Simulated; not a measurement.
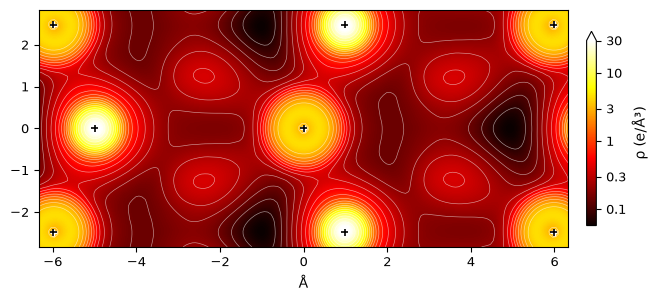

The valence electron density on a plane through atoms (crosses mark nuclei in the plane).

Level of theory: Kohn-Sham DFT of a periodic cell, r2SCAN, built-in PAW.

Candidates:
A. TaAs, a = 3.51 Å, b = 3.51 Å, c = 11.97 Å, α = 90.00°, β = 90.00°, γ = 90.00°. Space group I4₁md; a cell that goes back to a database of computed crystals (as listed there, or changed since), not necessarily the ambient phase; computed pressure about −10 GPa in this cell.
B. BeTe, a = 5.58 Å, b = 5.58 Å, c = 5.58 Å, α = 90.00°, β = 90.00°, γ = 90.00°. Space group F-43m; computed pressure about 3 GPa in this cell.
C. GaN, a = 4.57 Å, b = 4.57 Å, c = 4.57 Å, α = 90.00°, β = 90.00°, γ = 90.00°. Space group F-43m; a cell that goes back to a database of computed crystals (as listed there, or changed since), not necessarily the ambient phase; computed pressure about −8 GPa in this cell.

Which candidate gave the map?

Answer. Candidate A: TaAs on the (110) plane of the conventional cell, which holds Ta and As. Ta–As (2.67 Å): the density is about 0.39 e/Å³ at the midpoint.

Cost: 3 timed runs behind this (r2SCAN single point; inputs of 2 to 4 atoms) needed 2.7 s to 1.7 min of wall time each, on 1 to 2 threads of Intel Xeon at 2.3 GHz or Intel Xeon at 2.5 GHz (Skylake/Cascade Lake). The hosts were shared, and the program was a development build.
